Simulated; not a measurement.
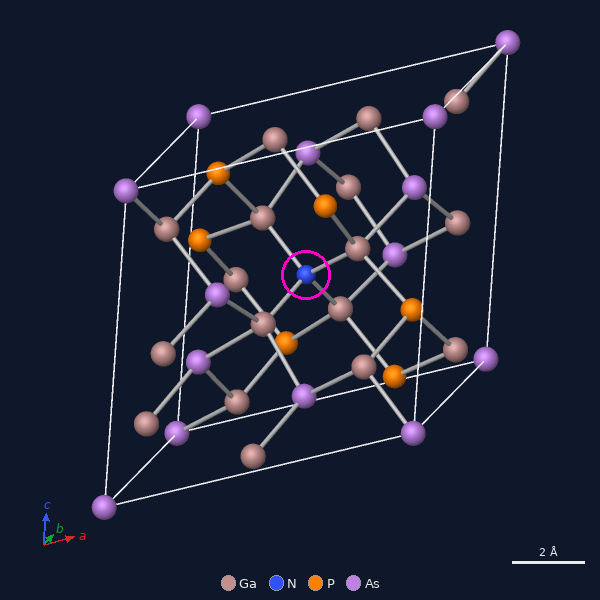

Shown here is a ball-and-stick view of the crystal, taken slightly off an axis. The parallelepiped is the supercell. The host is Ga$_{2}$AsP, in a cell of 28 sites, and the cell is neutral. A ring marks the defect's site.

Q: What imperfection does the supercell contain?

A: Nitrogen on a phosphorus site (a substitutional impurity). It is bonded to four Ga in a tetrahedral arrangement at about 2.1 Å.

The atoms were relaxed in the host's cell with DFT PBE, scalar-relativistic, plane waves, PAW.

Timing: the PBE relaxation behind this (28 atoms in its input) took 3.2 min (wall time) on 4 threads of Arm Neoverse V2, with a peak memory of 2.4 GiB. The machine was shared with other jobs. The program was a development build.
